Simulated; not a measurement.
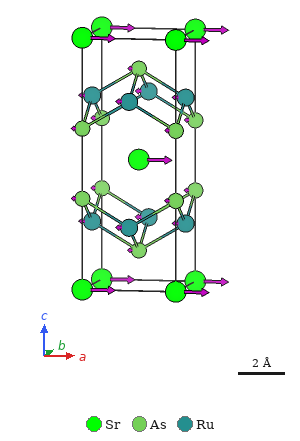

The lowest optical mode of crystalline SrAs$_{2}$Ru$_{2}$, space group I4/mmm (No. 139), at the zone centre. The purple arrows are the displacements of the atoms (eigenvector over the root of the mass), of arbitrary overall length and sign. Style: ball-and-stick. Shown: the conventional cell (2 times the calculation's cell), slightly off an axis. Lengths and directions refer to the drawn axes. Only the shorter bonds are drawn.

Computed with an electronic-structure code, DFT PBEsol, scalar-relativistic, plane waves, PAW. Settings: plane-wave cutoff 420 eV; k-point mesh 12 × 12 × 12; occupations fermi dirac; smearing width 0.15 eV; no spin polarisation.

The frequencies depend somewhat on the k-mesh and the smearing.

**Is this crystal at a minimum with respect to the drawn distortion?**

Yes: this softest mode has a real frequency, and so have all others here. That speaks for this wave vector alone: the rest of the zone isn't judged here. This is the E_u mode (doubly degenerate; one member of the set is drawn) at 103 cm⁻¹, the lowest optical level, infrared-active by symmetry. The Sr sublattice moves against the Ru and As sublattices, along a; the kinetic energy is shared as Sr 80 %, Ru 14 %, As 6 %. In this calculation the crystal has no gap, so free carriers would screen its infrared response.

The PBEsol phonon run behind this took 9.6 min of wall time on 2 threads of AMD EPYC 7R13 (Zen 3), with a peak memory of 3.5 GiB. The command was `dft run input.yaml --threads 2 --pin off --max-ram 7168MiB --backend cpu --events-out ev --progress --plain --runs-dir out`. The host was shared, and the program was a development build.
